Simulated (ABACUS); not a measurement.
**Electronic-structure run of V (part 2 of 2)**

V (Im-3m, 1 atom in the cell); Kohn-Sham DFT of a periodic cell, revTPSS, SG15 ONCV 1.2 PBE, spin-polarised (ABACUS 3.10.1); cutoff 1319.75 eV, 8×8×8 k-mesh, fermi-dirac of 0.05 eV, collinear spins. The structure derives from an entry of the Crystallography Open Database.

Geometry of the input (Å; fractional positions):
```
-1.5144  1.5144  1.5144
1.5144  -1.5144  1.5144
1.5144  1.5144  -1.5144
V  0.0000  0.0000  0.0000
```

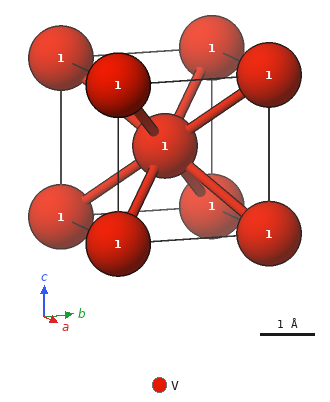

Figure 1. The structure as given in the input (ball-and-stick view of the cell 2 times as large as that of the calculation, set on its symmetry axes, seen slightly off an axis; atoms are numbered from 1 in the order of the input).

**The program's output, continued**
```
----------------------------------------------------------

 PW ALGORITHM --------------- ION=   1  ELEC=   6--------------------------------
          total magnetism (Bohr mag/cell) = 0.209185016482
       absolute magnetism (Bohr mag/cell) = 0.209216771999
                        nelec for spin up = 6.60459250824
                      nelec for spin down = 6.39540749176

 Density error is 2.07879672283e-05
                          Error Threshold = 9.0307128846e-07
----------------------------------------------------------
     Energy           Rydberg                 eV
----------------------------------------------------------
 E_KohnSham     -142.0817064692      -1933.1207895442
 E_Harris       -142.1122647129      -1933.5365557800
 E_Fermi        1.1898286072         16.1884487017
----------------------------------------------------------

 PW ALGORITHM --------------- ION=   1  ELEC=   7--------------------------------
          total magnetism (Bohr mag/cell) = 0.201981980986
       absolute magnetism (Bohr mag/cell) = 0.201996343301
                        nelec for spin up = 6.60099099049
                      nelec for spin down = 6.39900900951

 Density error is 6.39334526533e-06
                          Error Threshold = 1.59907440218e-07
----------------------------------------------------------
     Energy           Rydberg                 eV
----------------------------------------------------------
 E_KohnSham     -142.0817622657      -1933.1215486950
 E_Harris       -142.0618685029      -1932.8508801659
 E_Fermi        1.1885949480         16.1716639072
----------------------------------------------------------

 PW ALGORITHM --------------- ION=   1  ELEC=   8--------------------------------
          total magnetism (Bohr mag/cell) = 0.203072410609
       absolute magnetism (Bohr mag/cell) = 0.203088279864
                        nelec for spin up = 6.6015362053
                      nelec for spin down = 6.3984637947

 Density error is 7.47631943364e-08
                          Error Threshold = 4.91795789641e-08
----------------------------------------------------------
     Energy           Rydberg                 eV
----------------------------------------------------------
 E_KohnSham     -142.0817699126      -1933.1216527360
 E_Harris       -142.0821036022      -1933.1261928163
 E_Fermi        1.1890319080         16.1776090526
----------------------------------------------------------

 PW ALGORITHM --------------- ION=   1  ELEC=   9--------------------------------
          total magnetism (Bohr mag/cell) = 0.199521289221
       absolute magnetism (Bohr mag/cell) = 0.199539091449
                        nelec for spin up = 6.59976064461
                      nelec for spin down = 6.40023935539

 Density error is 7.57102498931e-08
                          Error Threshold = 5.75101494896e-10
----------------------------------------------------------
     Energy           Rydberg                 eV
----------------------------------------------------------
 E_KohnSham     -142.0817719109      -1933.1216799251
 E_Harris       -142.0815075726      -1933.1180834180
 E_Fermi        1.1889787624         16.1768859696
----------------------------------------------------------

 PW ALGORITHM --------------- ION=   1  ELEC=  10--------------------------------
          total magnetism (Bohr mag/cell) = 0.195402703521
       absolute magnetism (Bohr mag/cell) = 0.195421758584
                        nelec for spin up = 6.59770135176
                      nelec for spin down = 6.40229864824

 Density error is 9.78268623923e-08
                          Error Threshold = 5.75101494896e-10
----------------------------------------------------------
     Energy           Rydberg                 eV
----------------------------------------------------------
 E_KohnSham     -142.0817725412      -1933.1216884997
 E_Harris       -142.0816434279      -1933.1199318243
 E_Fermi        1.1889426732         16.1763949505
----------------------------------------------------------

 PW ALGORITHM --------------- ION=   1  ELEC=  11--------------------------------
          total magnetism (Bohr mag/cell) = 0.191340752423
       absolute magnetism (Bohr mag/cell) = 0.191359214187
                        nelec for spin up = 6.59567037621
                      nelec for spin down = 6.40432962379

 Density error is 7.97915524386e-08
                          Error Threshold = 5.75101494896e-10
----------------------------------------------------------
     Energy           Rydberg                 eV
----------------------------------------------------------
 E_KohnSham     -142.0817724947      -1933.1216878671
 E_Harris       -142.0830292366      -1933.1387867188
 E_Fermi        1.1889409506         16.1763715141
----------------------------------------------------------

 PW ALGORITHM --------------- ION=   1  ELEC=  12--------------------------------
          total magnetism (Bohr mag/cell) = 0.185516668836
       absolute magnetism (Bohr mag/cell) = 0.185533859827
                        nelec for spin up = 6.59275833442
                      nelec for spin down = 6.40724166558

 Density error is 1.17137763898e-08
                          Error Threshold = 5.75101494896e-10
----------------------------------------------------------
     Energy           Rydberg                 eV
----------------------------------------------------------
 E_KohnSham     -142.0817732402      -1933.1216980109
 E_Harris       -142.0818969508      -1933.1233811800
 E_Fermi        1.1888713735         16.1754248683
----------------------------------------------------------

 PW ALGORITHM --------------- ION=   1  ELEC=  13--------------------------------
          total magnetism (Bohr mag/cell) = 0.180795541727
       absolute magnetism (Bohr mag/cell) = 0.180812137928
                        nelec for spin up = 6.59039777086
                      nelec for spin down = 6.40960222914

 Density error is 4.82490145495e-09
                          Error Threshold = 9.01059722295e-11
----------------------------------------------------------
     Energy           Rydberg                 eV
----------------------------------------------------------
 E_KohnSham     -142.0817739686      -1933.1217079206
 E_KS(sigma->0) -142.0812424593      -1933.1144763661
 E_Harris       -142.0817992211      -1933.1220514990
 E_band         -11.3418829646       -154.3142343676
 E_one_elec     -46.5214684426       -632.9570501472
 E_Hartree      28.6571270005        389.9002155168
 E_xc           -16.7576909574       -228.0000823440
 E_Ewald        -107.4586785505      -1462.0503278371
 E_entropy(-TS) -0.0010630185        -0.0144631090
 E_descf        0.0000000000         0.0000000000
 E_exx          0.0000000000         0.0000000000
 E_Fermi        1.1888329603         16.1749022309
----------------------------------------------------------

 charge density convergence is achieved
 final etot is -1933.1217079 eV
 EFERMI = 16.174902231 eV

 STATE ENERGY(eV) AND OCCUPATIONS    NSPIN == 2
SPIN UP :
 1/8 kpoint (Cartesian) = 0.0000 0.0000 0.0000 (1505 pws)
       1       -48.4671     0.00195312
       2       -21.5015     0.00195312
       3       -21.5015     0.00195312
       4       -21.5015     0.00195312
       5        9.48398     0.00195312
       6        16.4807    4.29983e-06
       7        16.4807    4.29983e-06
       8        16.4807    4.29983e-06
       9        18.6080    1.43502e-24
      10        18.6080    1.43502e-24
      11        36.3792        0.00000
      12        36.3792        0.00000
      13        36.3792        0.00000
      14        42.8524        0.00000
      15        42.8524        0.00000
      16        46.6428        0.00000
      17        46.6428        0.00000
      18        46.6428        0.00000

 2/8 kpoint (Cartesian) = 0.041272 -0.041272 0.0000 (1501 pws)
       1       -48.4422      0.0234375
       2       -21.6245      0.0234375
       3       -21.5397      0.0234375
       4       -21.5022      0.0234375
       5        10.0815      0.0234375
       6        16.2324     0.00564090
       7        16.4008    0.000253095
       8        16.9119    9.30691e-09
       9        18.3618    2.37191e-21
      10        18.6283    1.14753e-23
      11        35.1298        0.00000
      12        36.0854        0.00000
      13        36.8209        0.00000
      14        41.8101        0.00000
      15        43.3290        0.00000
      16        43.3853        0.00000
      17        44.6072        0.00000
      18        47.3620        0.00000

 3/8 kpoint (Cartesian) = 0.082544 -0.082544 0.0000 (1505 pws)
       1       -48.3818      0.0234375
       2       -21.9151      0.0234375
       3       -21.6309      0.0234375
       4       -21.5040      0.0234375
       5        11.5866      0.0234375
       6        15.6764      0.0234364
       7        16.0621      0.0212137
       8        18.0612    9.67285e-19
       9        18.2479    2.31350e-20
      10        18.7196    1.84825e-24
      11        31.8256        0.00000
      12        34.3691        0.00000
      13        37.7196        0.00000
      14        39.5984        0.00000
      15        41.9299        0.00000
      16        42.9264        0.00000
      17        46.1039        0.00000
      18        49.7259        0.00000

 4/8 kpoint (Cartesian) = 0.12382 -0.12382 0.0000 (1510 pws)
       1       -48.3208      0.0234375
       2       -22.1974      0.0234375
       3       -21.7208      0.0234375
       4       -21.5059      0.0234375
       5        12.7981      0.0234375
       6        15.1714      0.0234375
       7        16.4897    4.31582e-05
       8        18.4746    2.48485e-22
       9        18.8775    7.85513e-26
      10        19.4332    1.17240e-30
      11        27.9639        0.00000
      12        32.4690        0.00000
      13        36.6064        0.00000
      14        38.4004        0.00000
      15        41.8229        0.00000
      16        45.6350        0.00000
      17        46.3958        0.00000
      18        53.8949        0.00000

 5/8 kpoint (Cartesian) = 0.16509 0.16509 0.33017 (1508 pws)
       1       -48.2954      0.0117188
       2       -22.3121      0.0117188
       3       -21.7577      0.0117188
       4       -21.5067      0.0117188
       5        12.9650      0.0117188
       6        14.9746      0.0117187
       7        17.5185    2.50164e-14
       8        18.5543    2.52354e-23
       9        18.9657    6.73762e-27
      10        20.1031    8.89813e-37
      11        25.9557    1.30063e-87
      12        31.7148        0.00000
      13        35.3855        0.00000
      14        38.6282        0.00000
      15        42.0814        0.00000
      16        44.9534        0.00000
      17        50.0474        0.00000
      18        52.5845        0.00000

 6/8 kpoint (Cartesian) = 0.082544 -0.041272 -0.041272 (1509 pws)
       1       -48.3996      0.0468750
       2       -21.8231      0.0468750
       3       -21.5850      0.0468750
       4       -21.5309      0.0468750
       5        11.1599      0.0468750
       6        15.9357      0.0464866
       7        15.9864      0.0458189
       8        17.7938    4.07027e-16
       9        18.0940    1.00391e-18
      10        18.7762    1.19133e-24
      11        33.4313        0.00000
      12        34.3228        0.00000
      13        37.5716        0.00000
      14        39.3366        0.00000
      15        41.8362        0.00000
      16        44.5719        0.00000
      17        46.8317        0.00000
      18        47.4663        0.00000

[... levels at 10 further k points ...]

------------------------------------------------------------------------------------------
 TOTAL-FORCE (eV/Angstrom)
------------------------------------------------------------------------------------------
                        V1         0.0000000000         0.0000000000         0.0000000000
------------------------------------------------------------------------------------------

----------------------------------------------------------------
 TOTAL-STRESS (KBAR)
----------------------------------------------------------------
      -116.7573210133         0.0000000000         0.0000000000
         0.0000000000      -116.7573210133        -0.0000000000
        -0.0000000000        -0.0000000000      -116.7573210133
----------------------------------------------------------------
 TOTAL-PRESSURE: -116.757321 KBAR

 --------------------------------------------
 !FINAL_ETOT_IS -1933.1217079206232938 eV
 --------------------------------------------
```

**Standard output**
```
ABACUS v3.10.1

               Atomic-orbital Based Ab-initio Computation at UStc

 dft_functional readin is: MGGA_X_REVTPSS+MGGA_C_REVTPSS
 dft_functional in pseudopot file is: PBE
 Please make sure this is what you need

%%%%%%%%%%%%%%%%%%%%%%%%%%%%%%%%%%%%%%%%%%%%%%%%%%%%%%%%%%%%%%%%%%%%%%%%%%%%%%%%%%%%%%%%%%%%%%%%%%%%%%%%%
 Warning: the number of valence electrons in pseudopotential > 5 for V: [Ar] 3d3 4s2
 Pseudopotentials with additional electrons can yield (more) accurate outcomes, but may be less efficient.
 If you're confident that your chosen pseudopotential is appropriate, you can safely ignore this warning.
%%%%%%%%%%%%%%%%%%%%%%%%%%%%%%%%%%%%%%%%%%%%%%%%%%%%%%%%%%%%%%%%%%%%%%%%%%%%%%%%%%%%%%%%%%%%%%%%%%%%%%%%%

 UNIFORM GRID DIM        : 32 * 32 * 32
 UNIFORM GRID DIM(BIG)   : 32 * 32 * 32
func,idMGGA_X_REVTPSS 212
func,idMGGA_C_REVTPSS 241
 ---------------------------------------------------------
 Self-consistent calculations for electrons
 ---------------------------------------------------------
 SPIN    KPOINTS         PROCESSORS  THREADS
 2       58              4           4
 ---------------------------------------------------------
 Use plane wave basis
 ---------------------------------------------------------
 ELEMENT NATOM       XC
 V       1
 ---------------------------------------------------------
 Initial plane wave basis and FFT box
 ---------------------------------------------------------
 -------------------------------------------
 SELF-CONSISTENT :
 -------------------------------------------
 START CHARGE      : atomic
 ITER      TMAG       AMAG        ETOT/eV          EDIFF/eV         DRHO         DKIN
 DA1      9.60e-01   9.60e-01  -1.93114122e+03   0.00000000e+00   1.6504e-01   1.2230e+00
 DA2      4.27e-01   4.42e-01  -1.93268074e+03  -1.53951921e+00   8.2511e-03   7.3470e-01
 DA3      3.98e-01   3.98e-01  -1.93294191e+03  -2.61173486e-01   1.5448e-03   4.8420e-01
 DA4      3.51e-01   3.51e-01  -1.93310798e+03  -1.66065352e-01   4.9486e-04   3.4492e-02
 DA5      2.66e-01   2.66e-01  -1.93311244e+03  -4.46123427e-03   1.1740e-04   1.2784e-01
 DA6      2.09e-01   2.09e-01  -1.93312079e+03  -8.35325975e-03   2.0788e-05   3.5364e-02
 DA7      2.02e-01   2.02e-01  -1.93312155e+03  -7.59150727e-04   6.3933e-06   1.2754e-02
 DA8      2.03e-01   2.03e-01  -1.93312165e+03  -1.04041054e-04   7.4763e-08   5.4327e-03
 DA9      2.00e-01   2.00e-01  -1.93312168e+03  -2.71891210e-05   7.5710e-08   1.3005e-03
 DA10     1.95e-01   1.95e-01  -1.93312169e+03  -8.57454085e-06   9.7827e-08   7.4732e-04
 DA11     1.91e-01   1.91e-01  -1.93312169e+03   6.32593301e-07   7.9792e-08   1.2164e-03
 DA12     1.86e-01   1.86e-01  -1.93312170e+03  -1.01438559e-05   1.1714e-08   7.4637e-04
 DA13     1.81e-01   1.81e-01  -1.93312171e+03  -9.90968910e-06   4.8249e-09   2.1202e-03
----------------------------------------------------------------
 TOTAL-STRESS (KBAR)
----------------------------------------------------------------
      -116.7573210133         0.0000000000         0.0000000000
         0.0000000000      -116.7573210133        -0.0000000000
        -0.0000000000        -0.0000000000      -116.7573210133
----------------------------------------------------------------
 TOTAL-PRESSURE: -116.757321 KBAR
```

**Results in brief**

| quantity | value |
| --- | --- |
| outcome | converged |
| space group (tolerance 0.01 Å) | Im-3m (229) |
| electrons treated | 13 |
| free energy | −1933.1217 eV |
| Fermi energy of the self-consistent step | 16.175 eV |
| gap on the k-point mesh | none (metallic) |
| net moment of the cell | 0.18 μB |
| integrated absolute moment | 0.18 μB |
| pressure | −11.68 GPa |
| largest force (length of the vector) | under 0.001 eV/Å |

**Remarks**

The cell is under a tension of 11.7 GPa at this level, so it is not at its volume of zero pressure.

Hardware: 4 MPI ranks of Intel Xeon Platinum 8375C (Ice Lake). The host was shared with other jobs.
